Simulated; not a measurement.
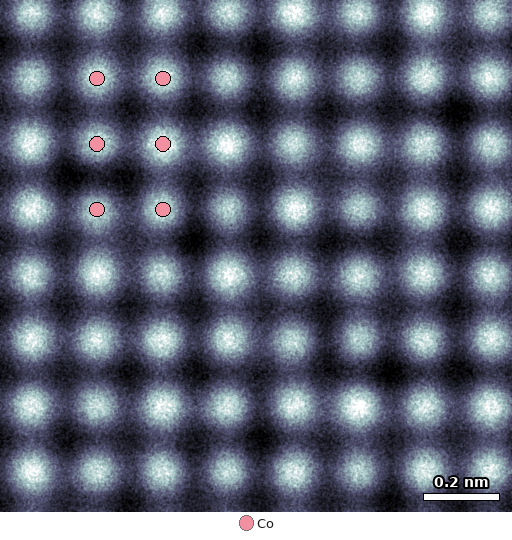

Integrated-DPC-like image of Co (Fm-3m, No. 225) along [001]. Simulated as the projected potential of neutral atoms (B = 0.8 Å²) blurred by a 0.91 Å probe, the thin-sample limit of integrated differential phase contrast. Shot noise and the speckle of an amorphous layer were added. Structure used: the geometry given to an electronic-structure calculation, possibly off equilibrium.

Coloured dots in one corner mark the columns of the model.

Question: Interpret the image.

Answer: The columns repeat on a square net with a repeat of 1.79 Å (plane group p4mm). All columns are alike (Co). The shortest distance between visible columns is 1.79 Å in projection. Along the beam the structure repeats every 3.58 Å (by the cell; the image doesn't show it).

Cost: the calculation behind this (2 atoms in its input) took 5.2 s of wall time on 2 threads of Arm Neoverse V1, with a peak memory of 0.34 GiB. The host was shared, so the time is rough. The program was a development build.
